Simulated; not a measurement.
Run report: AlCu3, single-point calculation

The run: single-point calculation of AlCu3 (Pm-3m, 4 atoms in the cell). Method and program: DFT PBEsol, scalar-relativistic, plane waves, PAW, no spin polarisation.

The structure derives from a Materials Project entry. Figures and captions count atoms from 1; the log counts them from 0 in places.

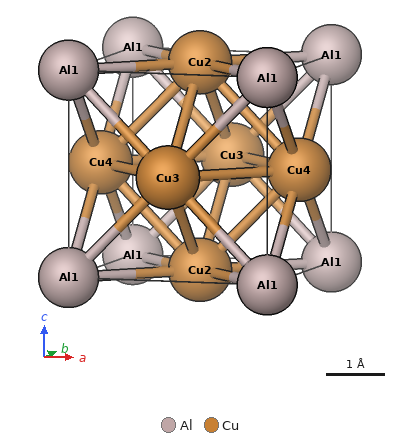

The structure as given in the input (ball-and-stick view of the cell of the calculation, seen slightly off an axis; atoms are numbered from 1 in the order of the input). An atom can appear more than once, as a periodic image.

### Results in brief

```json
{"quantity": "outcome", "value": "converged"}
{"quantity": "space group (tolerance 0.01 Å)", "value": "Pm-3m (221)"}
{"quantity": "electrons treated", "value": "60"}
{"quantity": "free energy", "value": "−20291.6363 eV"}
{"quantity": "Fermi energy", "value": "15.410 eV"}
{"quantity": "gap on the k-point mesh", "value": "none (metallic)"}
{"quantity": "pressure", "value": "0.10 GPa"}
{"quantity": "largest force (length of the vector)", "value": "under 0.001 eV/Å"}
{"quantity": "hardware", "value": "2 threads of Intel Xeon (Granite Rapids), 32 GiB of memory available, shared host"}
{"quantity": "wall time", "value": "2.2 s (CPU time 4 s)"}
{"quantity": "peak memory", "value": "0.42 GiB"}
```

### Input file
```yaml
crystal:
  lattice:
    - [3.6318704092, 0.0, 0.0]
    - [0.0, 3.6318704092, 0.0]
    - [0.0, 0.0, 3.6318704092]
  atoms:
    - { symbol: Al, position: [0.0, 0.0, 0.0] }
    - { symbol: Cu, position: [0.5, 0.5, 0.0] }
    - { symbol: Cu, position: [0.5, 0.0, 0.5] }
    - { symbol: Cu, position: [0.0, 0.5, 0.5] }
basis:
  ecutwfc: 420
kpoints:
  mp_grid: { grid: [10, 10, 10] }
hamiltonian:
  xc: pbesol
scf:
  occupations: { method: gaussian, width: 0.15 }
output:
  forces: true
  stress: true
  eigenvalues: true
  write_density: true
  write_potential: true
  elf: true
  volumetric_format: npy
```

Command:
```bash
dft run input.yaml --threads 2 --pin off --max-ram 5120MiB --backend cpu --events-out ev --progress --plain --runs-dir out
```

### Log
```
Engine: dft, x86_64-unknown-linux-gnu
Pseudopotentials: kind: paw
Pseudopotential: Al, paw, valence charge 3, recommended cutoff 420 eV (normal), Al.paw
Pseudopotential: Cu, paw, valence charge 19, recommended cutoff 420 eV (normal), Cu.paw
Functional definition: PBEsol
  exchange = pbesol_x
  correlation = pbesol_c
Crystal: 4 atoms, lattice volume = 47.906 Å³
Basis set: ecut = 420 eV, 925 PW (Γ), exchange–correlation on 50×50×50 points (8 copies of the dense FFT grid, shifted against one another)
Bands: 36, of which v1, the nominal top of the filled ones, is band 30 counted from 1 (29 counted from 0)
Symmetry: 48 space group operations
Space group: Pm-3m (ITA 221), of the structure as read, at distance tolerance 3.6e-5 Å
k-points: 56 of 1000
Non-local potential: Al, projectors of the file, l = 0: 2, l = 1: 2, l = 2: 1
Non-local potential: Cu, projectors of the file, l = 0: 3, l = 1: 2, l = 2: 3, l = 3: 1
PAW form: soft (Blöchl's): semilocal exchange-correlation on the pseudo side does not see the compensation charge
PAW frozen core: Al, regenerated for the run's functional, and the local potential with it (the file was generated under x = pbe(κ = 0.804, μ = 0.2195149727645171), c = pbe(β = 0.06672455060314922))
PAW frozen core: Cu, regenerated for the run's functional, and the local potential with it (the file was generated under x = pbe(κ = 0.804, μ = 0.2195149727645171), c = pbe(β = 0.06672455060314922))
PAW one-centre angular grid: Al, 110 points (default); XC on 64 Gauss nodes
PAW one-centre angular grid: Cu, 590 points (default); XC on 64 Gauss nodes
Initial density: superposition of atomic densities (neutral atoms: chi_scale 0, normalization atom), corrected by the library's trained network
Initial wavefunctions: pseudopotential atomic-orbital guess
Functional: x = pbesol(κ = 0.804, μ = 0.12345679012345678), c = pbesol(β = 0.046)
SCF iter   1: F=—  HF=-20291.646698 eV  |F-HF|=—  |Δ(HF+E_count)|=         —  Δρ=1.33e-2  dr2=4.14e-2  ethr=1.77e-3  ⟨swp⟩=5.4  Hψ=7168  notcnv=0  defer=5
preconditioner: auto → Kerker (q_TF=auto, 2.833 Å⁻¹)  [metal: Δε(μ)=0.032 eV  Ē_g=8.922 eV  σ=0.150 eV  W_gap=0.12  n_scr=18 (ndim 8)  ℏωp=32.2 eV  f_vac=0.000  D(μ)=1.36/eV (n_scr^D=6)]
SCF iter   2: F=—  HF=-20291.636873 eV  |F-HF|=—  |Δ(HF+E_count)|=   9.82e-3  Δρ=8.77e-4  dr2=2.17e-4  ethr=6.90e-5  ⟨swp⟩=2.0  Hψ=3516  notcnv=0  defer=10
SCF iter   3: F=—  HF=-20291.636449 eV  |F-HF|=—  |Δ(HF+E_count)|=   4.24e-4  Δρ=1.30e-3  dr2=4.08e-4  ethr=3.62e-7  ⟨swp⟩=2.0  Hψ=3623  notcnv=0  defer=10
SCF iter   4: F=—  HF=-20291.636299 eV  |F-HF|=—  |Δ(HF+E_count)|=   1.50e-4  Δρ=2.80e-4  dr2=2.57e-5  ethr=3.62e-7  ⟨swp⟩=2.1  Hψ=2751  notcnv=0  defer=10
SCF iter   5: F=—  HF=-20291.636274 eV  |F-HF|=—  |Δ(HF+E_count)|=   2.52e-5  Δρ=7.76e-5  dr2=4.25e-6  ethr=4.28e-8  ⟨swp⟩=2.0  Hψ=2913  notcnv=0  defer=10
SCF iter   6: F=—  HF=-20291.636272 eV  |F-HF|=—  |Δ(HF+E_count)|=   1.40e-6  Δρ=2.47e-5  dr2=4.44e-7  ethr=7.08e-9  ⟨swp⟩=2.0  Hψ=2713  notcnv=0  defer=10
SCF iter   7: F=-20291.636272 eV  HF=-20291.636272 eV  |F-HF|=8.06e-9  |Δ(HF+E_count)|=   2.99e-7  Δρ=3.65e-6  dr2=8.06e-9  ethr=1.67e-10  ⟨swp⟩=10.6  Hψ=13975  notcnv=0
SCF 1 converged in 7 iterations: F = -20291.636272 eV  dr2 = 8.06e-9
  greatest PAW one-centre occupation: 1.000 electrons in one spin orbital (limit 2), on the Cu atom at site 3 (counted from 0), in its partial waves of l = 0
```

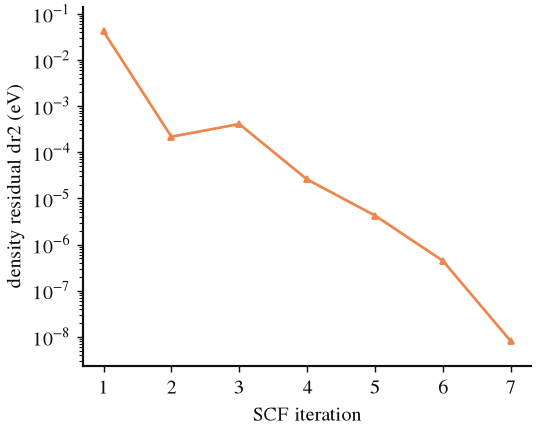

Convergence of the self-consistent field: density residual dr2 against the SCF iteration. The residual falls almost steadily, with no more than small rises.

```
SCF converged after 7 iterations
Free energy (F): -20291.636272 eV
Harris-Foulkes:  -20291.636272 eV  (|F-HF|=8.06e-9)
Internal energy: -20291.621679 eV  (E = F + TS)
E sigma→0 (E₀):  -20291.628976 eV
Entropy (-TS):   -0.014593 eV (-3.648 meV/atom)
Fermi energy:    15.409784 eV
--- Per-component energies (eV) ---
  E_band       = -1152.528915
  E_kinetic    = 926.490530
  E_local      = -13907.397518  (includes V_loc(G=0)·N_el)
  E_nonlocal   = 1179.910596
  E_hartree    = 6185.861464
  E_xc         = -309.182454
  E_vxc        = -378.902742  (∫ρ·V_xc dr)
  E_paw        = -5329.597047  (= ΣΔE_a)
  E_vpaw       = -1344.352273  (= ΣTr[D̂ρ^β])
  E_aug_tail   = 0.000713  (compensation charges beyond the density's cutoff)
  E_ewald      = -9038.345709
  E_core_change = 0.637746  (= ΣΔE_core)
  E_smearing   = -0.014593  (= −TS)
  E_closure    = -0.000000  (closes the sum)
  Σ components = -20291.636272   (vs F -20291.636272, Δ=0.00e0)
--- Forces (eV/Å), atoms counted from 1 ---
  atom   1  Al    -0.00000000     0.00000000    -0.00000000
  atom   2  Cu     0.00000000    -0.00000000     0.00000000
  atom   3  Cu    -0.00000000    -0.00000000    -0.00000000
  atom   4  Cu     0.00000000     0.00000000     0.00000000
  max |Σ_I F_I| component: 8.93e-29 eV/Å
--- Stress (GPa, compression-positive) ---
        0.099020       0.000000       0.000000
       -0.000000       0.099020       0.000000
        0.000000       0.000000       0.099020
  P = ⅓ Tr σ = 0.0990 GPa (0.990 kbar)
--- Band table (eV; the first three rows and the last of 56) ---
  k-point 0: bands = ["-97.4358", "-97.4228", "-97.4228", "-54.9984", "-54.9984", "-54.9984", "-54.9796", "-54.9796", "-54.9796", "-54.8599", "-54.8599", "-54.8599", "4.6388", "9.9629", "10.5454", "10.5454", "10.8239", "10.8239", "10.8239", "12.2535", "12.2535", "12.2535", "12.9088", "12.9088", "13.1425", "13.3834", "13.3834", "13.3834", "15.0731", "15.0731", "15.0731", "19.8032", "19.8032", "20.5383", "25.9168", "25.9168"]
  k-point 1: bands = ["-97.4355", "-97.4231", "-97.4228", "-54.9977", "-54.9977", "-54.9976", "-54.9798", "-54.9798", "-54.9796", "-54.8608", "-54.8603", "-54.8603", "4.7556", "9.9931", "10.4926", "10.6084", "10.8408", "10.8408", "10.8470", "12.2170", "12.2170", "12.2298", "12.8624", "12.9099", "13.1090", "13.2214", "13.2214", "13.3835", "14.4577", "15.3660", "15.3660", "19.8253", "20.1780", "21.0810", "25.2349", "25.2349"]
  k-point 2: bands = ["-97.4346", "-97.4239", "-97.4228", "-54.9959", "-54.9959", "-54.9955", "-54.9805", "-54.9805", "-54.9798", "-54.8631", "-54.8613", "-54.8613", "5.1030", "9.9698", "10.3692", "10.7866", "10.8887", "10.8887", "10.9116", "12.1188", "12.1188", "12.1637", "12.7105", "12.9056", "12.9223", "12.9223", "13.0162", "13.3837", "13.4039", "16.0566", "16.0566", "19.8924", "20.4231", "22.8252", "23.6638", "23.6638"]
  k-point 55: bands = ["-97.4272", "-97.4272", "-97.4272", "-55.0140", "-55.0140", "-55.0140", "-54.9556", "-54.9556", "-54.9556", "-54.9276", "-54.8405", "-54.8405", "8.9179", "10.2436", "10.2436", "10.2436", "11.7551", "11.7551", "11.7551", "12.3582", "12.3582", "12.3582", "12.4030", "12.4030", "12.4030", "12.4702", "12.4702", "13.2095", "13.2095", "13.2095", "13.8850", "16.7879", "17.1757", "17.1757", "17.1757", "32.0004"]
```

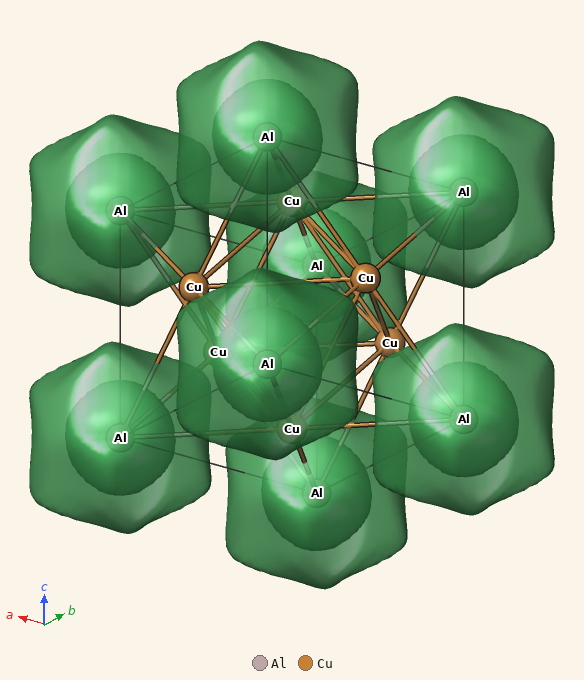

Isosurface of the electron localisation function at 0.4 (green), seen at an oblique angle. Only the valence region is drawn (cores and ρ < 0.01 e/Å³ removed). Sticks mark near contacts. The outline is the cell set on symmetry axes. Values along some short contacts: Al–Cu (2.57 Å): the ELF is about 0.40 at the midpoint, which marks metallic bonding. Cu–Cu (2.57 Å): the ELF is about 0.25 at the midpoint; no shared electron pair. The plotted fields are those of the smooth pseudo-waves, so they aren't physical inside the PAW spheres.

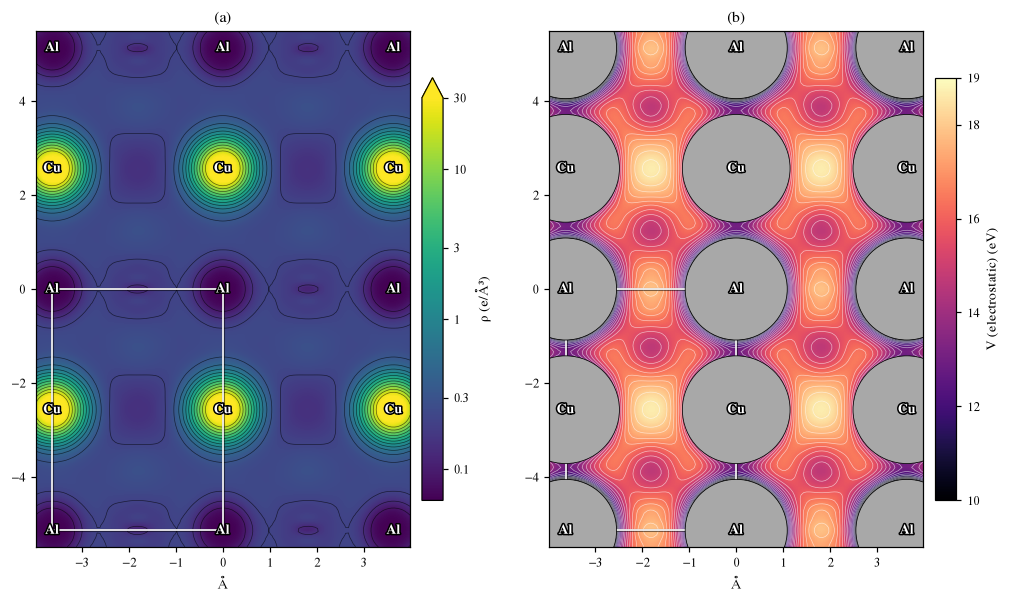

(a) valence electron density; (b) electrostatic potential (local pseudopotential plus Hartree) felt by an electron on the (101) plane of the conventional cell. Grey discs, where drawn, cover atomic cores. Al–Cu (2.57 Å): the density is about 0.27 e/Å³ at the midpoint. Away from the nuclei the density in this plane falls to 0.11 e/Å³ at its lowest. Outside the cores the potential energy rises away from the atoms and is highest about 1.8 Å from the nearest atoms; outside the discs it spans about 8 eV, and its zero is arbitrary.
